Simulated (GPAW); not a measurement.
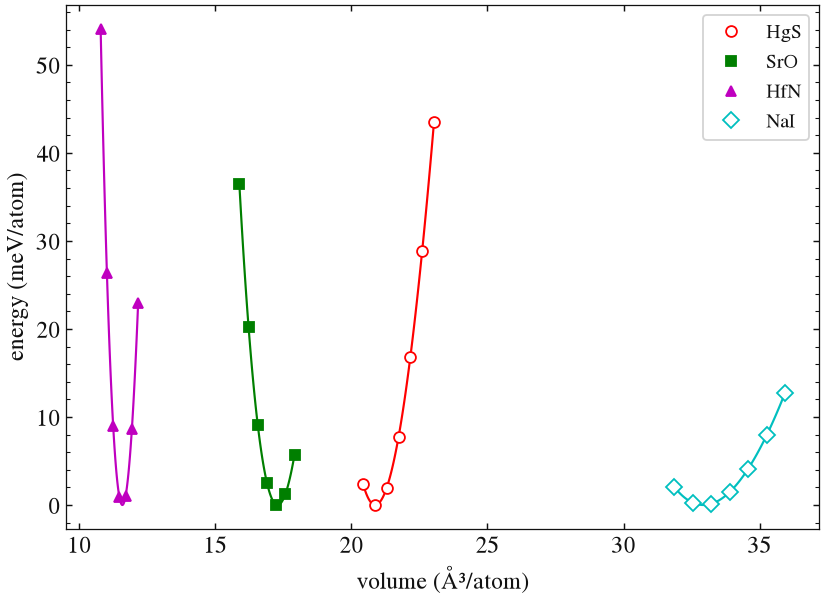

The picture above shows the energy against volume, with one curve for each compound, for HfN, HgS, NaI and SrO (all in space group Fm-3m (No. 225)).

Calculation (GPAW 26.7.0): PAW DFT in plane waves, on a grid or in atomic orbitals, no spin polarisation; energies at scaled volumes of the given cell, shape and fractions fixed, counted from the fit's minimum, third-order Birch-Murnaghan fit. Level: PBE with D4.

| setting | value |
| --- | --- |
| occupations | Fermi–Dirac |
| smearing width | 0.05 eV |
| potentials | GPAW PAW data sets (gpaw data 1.2.1) |

Settings that differ: HgS: wave cutoff 600 eV, k mesh 7×7×7; SrO: wave cutoff 800 eV, k mesh 7×7×7; HfN: wave cutoff 800 eV, k mesh 8×8×8; NaI: wave cutoff 800 eV, k mesh 6×6×6.

The numbers behind the figure:

HgS:
```
volume (Å³/atom)  energy (meV/atom)
           20.43               2.39
           20.87               0.01
           21.30               1.95
           21.74               7.71
           22.17              16.83
           22.60              28.90
           23.04              43.56
```

SrO:
```
volume (Å³/atom)  energy (meV/atom)
           15.89              36.52
           16.23              20.27
           16.56               9.14
           16.90               2.54
           17.24               0.05
           17.58               1.23
           17.92               5.74
```

HfN:
```
volume (Å³/atom)  energy (meV/atom)
           10.79              54.06
           11.02              26.39
           11.25               9.02
           11.48               0.95
           11.71               1.06
           11.94               8.64
           12.17              23.00
```

NaI:
```
volume (Å³/atom)  energy (meV/atom)
           31.86               2.06
           32.54               0.27
           33.22               0.14
           33.90               1.47
           34.58               4.11
           35.25               7.91
           35.93              12.74
```

Caveats: spin-orbit coupling left out, heavy elements (HgS).

Cost: 4 timed runs behind this (PBE+D4 equation of state; inputs of 2 atoms) needed 46 s to 2 min of wall time each, on one thread of various Arm Neoverse and Intel Xeon processors. The hosts were shared with other jobs, which can slow a run.
